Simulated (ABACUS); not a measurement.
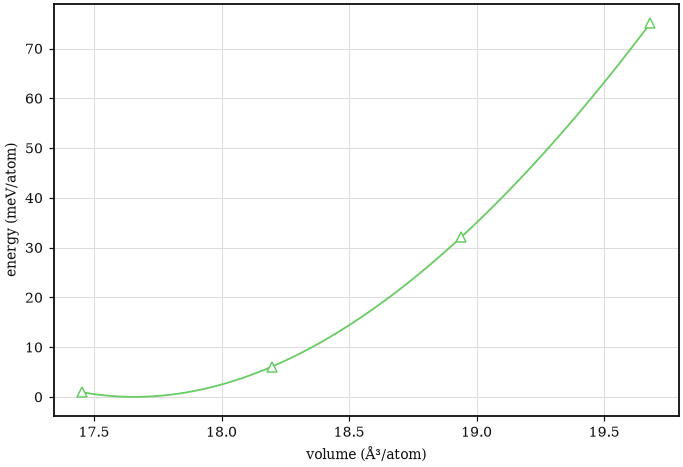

The figure shows the energy against volume for YN, space group F-43m (No. 216).

Starting cell:
```
Y N
1.0
     0.00000    2.64799    2.64799
     2.64799    0.00000    2.64799
     2.64799    2.64799    0.00000
Y N
1 1
Direct
  0.00000 0.00000 0.00000
  0.25000 0.25000 0.25000
```

How it was computed, with ABACUS 3.10.1: DFT in plane waves or numerical atomic orbitals with pseudopotentials, no spin polarisation; energies at scaled volumes of the given cell, shape and fractions fixed, counted from the fit's minimum, third-order Birch-Murnaghan fit. Level: LDA.

```csv
setting,value
k mesh,6×6×6
occupations,Fermi–Dirac
smearing width,0.05 eV
potentials,SG15 ONCV 1.2 PBE
wave cutoff,1143 eV
density cutoff,4572 eV
program settings,basis pw
```

This calculation gives: equilibrium volume 17.66 Å³/atom and bulk modulus 124 GPa.

Now the level changes from LDA to SCAN. How do these quantities change?

The equilibrium volume rises from 17.66 to 18.25 Å³/atom (+3.3 %) and the bulk modulus falls from 124 to 119 GPa (−4.0 %).

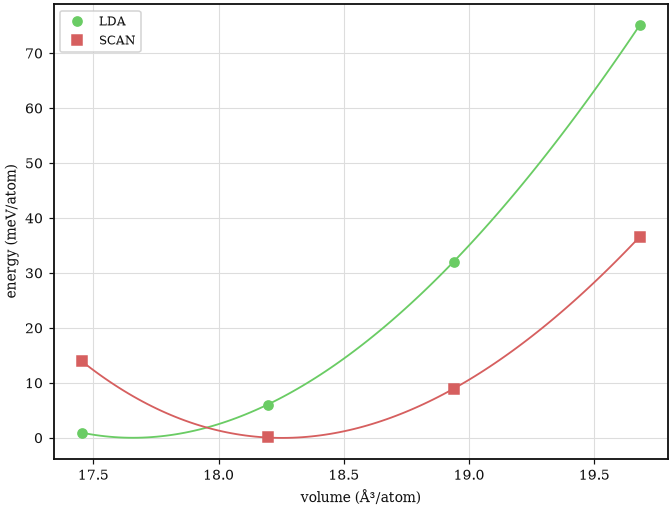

The two results together.

V0 and the bulk modulus come from third-order Birch–Murnaghan fits.

Wall-clock times with 2 atoms in the input: LDA equation of state (5 runs), 2.9 to 13 s each; SCAN equation of state (5 runs), 12 to 50 s each. They ran on 4 MPI ranks of Intel Xeon Platinum 8488C (Sapphire Rapids). Launch command: `OMP_NUM_THREADS=1 mpirun -np 4 abacus > log`. Each time covers all that its run computed. The hosts were shared with other jobs.
